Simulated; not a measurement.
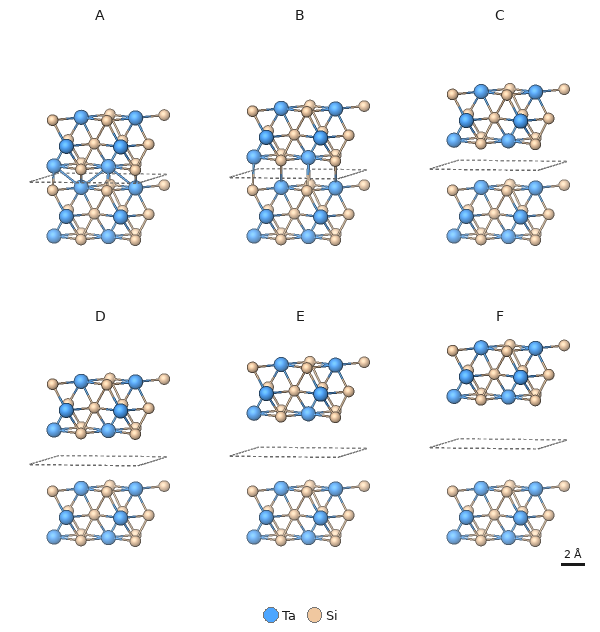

Frames of a one-coordinate scan of crystalline TaSi₂ (P6_422). The picture is a ball-and-stick view of the layers on both sides of the dashed plane, seen from the side, nearly along that plane.

Level of theory: DFT PBEsol, scalar-relativistic, plane waves, PAW. (plane-wave cutoff 420 eV; k-point mesh 9 × 9 × 3; occupations gaussian; smearing width 0.15 eV; no spin polarisation). Energies (free energies at the smearing named) are counted from the relaxed crystal.

Q: What is being scanned?

A: The crystal is pulled apart rigidly along the normal of the (0 0 1) plane of the conventional cell, at a cut between a plane of Si/Ta below and one of Si/Ta above, 2.18 Å apart. In the frames the opening is −0.30 Å (A), 0.50 Å (B), 2.00 Å (C), 3.00 Å (D), 4.50 Å (E), 6.00 Å (F). One cut stands in each cell, which starts 13.1 Å high; nothing is relaxed, and the dashed outline marks the cut. Their energies are 1.17 J/m², 1.34 J/m², 5.02 J/m², 5.34 J/m², 5.41 J/m², 5.41 J/m².

Timing: 12 of the runs behind this (PBEsol single point; inputs of 18 atoms) needed 17 to 78 s of wall time each (median 36 s), on 2 threads of Intel Xeon Platinum 8559C (Emerald Rapids). The hosts were shared, so the times are rough. The program was a development build.
